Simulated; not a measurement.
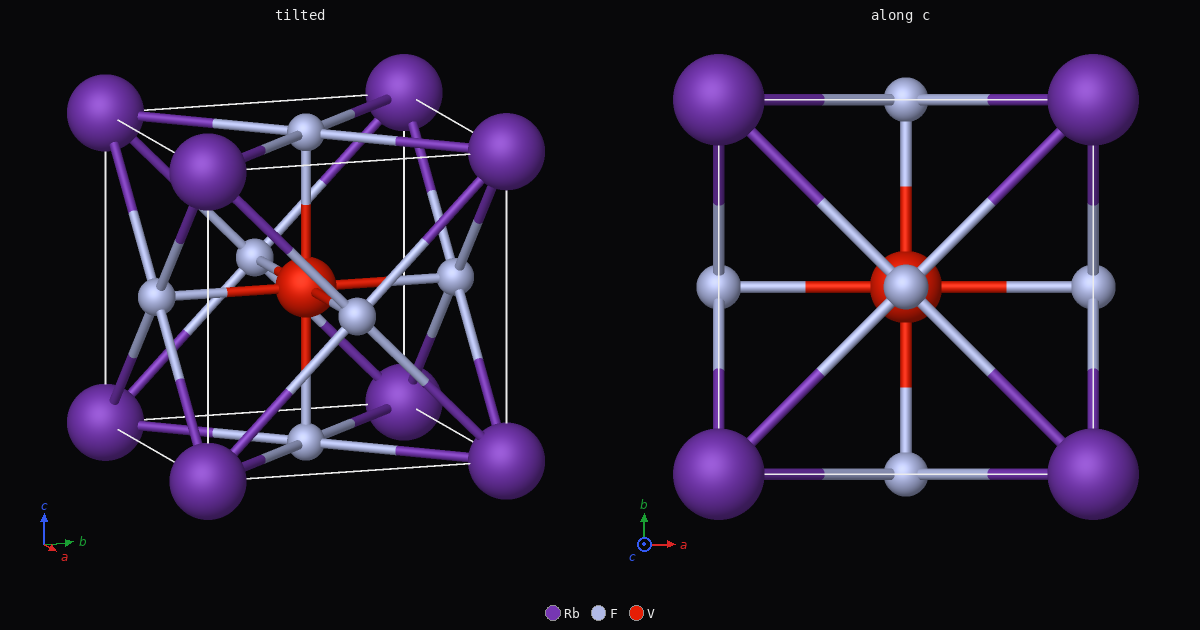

Ball-and-stick drawing of the structure, looking slightly off an axis and along the c axis. The edges of the conventional unit cell are marked. Cell: a = 4.19 Å, b = 4.19 Å, c = 4.19 Å, α = 90.00°, β = 90.00°, γ = 90.00°.

Where the cell comes from: a structure as deposited in the Crystallography Open Database, scaled to 100.4 % of the listed volume. No relaxation was applied. It was the input of a calculation with the program.

Question: Caption:

Answer: The structure is one of RbVF$_{3}$. The symmetry is that of Pm-3m (No. 221), on a primitive cubic lattice. The arrangement is known as cubic perovskite. Cell content: 1 Rb, 1 V, 3 F, that is 1 formula unit. About every Rb there are twelve F in a cuboctahedral arrangement at about 3.0 Å. The F atoms are each bonded to four Rb and two V in a distorted octahedral arrangement (about 3.0 Å to Rb, 2.1 Å to V). The neighbours of V are six F in an octahedral arrangement at about 2.1 Å. The bonds build a three-dimensional framework.

Results below were computed with an electronic-structure code, DFT, PAW plane waves, r2SCAN; the settings were a 500 eV plane-wave basis, k-points about 0.38 Å⁻¹ apart, Methfessel-Paxton smearing of 0.14 eV, collinear spins.

Question: Which atoms carry magnetic moments in this run, and how do they order?

Answer: The state reached is antiferromagnetic. Sizes: V 2.3 μB; net moment 0.0 μB in the run's cell of 10 atoms.

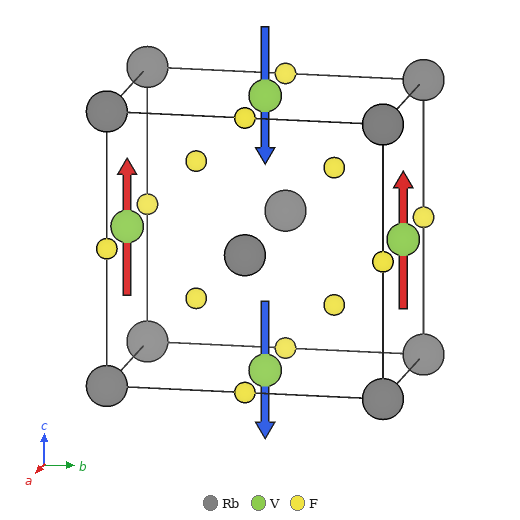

Site moments above 0.25 μB as arrows, small induced ones on non-metal atoms left out (red along the largest or up, blue against, purple across). The run's cell of 10 atoms is drawn in a reduced setting, so axes and origin can differ from the first picture.

Question: What is the band gap, if any?

Answer: A semiconductor at this level, with a gap of 2.72 eV on the k-mesh.

Question: Give the Bader charge of each element.

Answer: Rb +0.90 e; V +1.61 e; F -0.83 e.

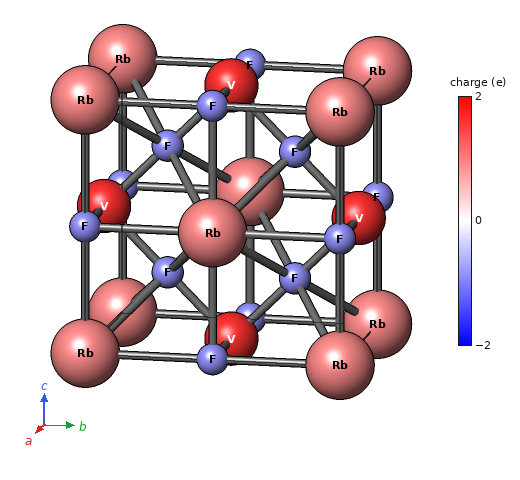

The atoms coloured by those charges. The run's cell of 10 atoms is drawn in a reduced setting, so axes and origin can differ from the first picture.

Question: Is this an equilibrium geometry for the method given?

Answer: No. All forces vanish to within 0.01 eV/Å. The pressure is -0.8 GPa, so the cell would contract.

Cost: the run behind this (10 atoms in its input) took 72 s of wall time on 2 threads (processor not recorded). The program was a development build.
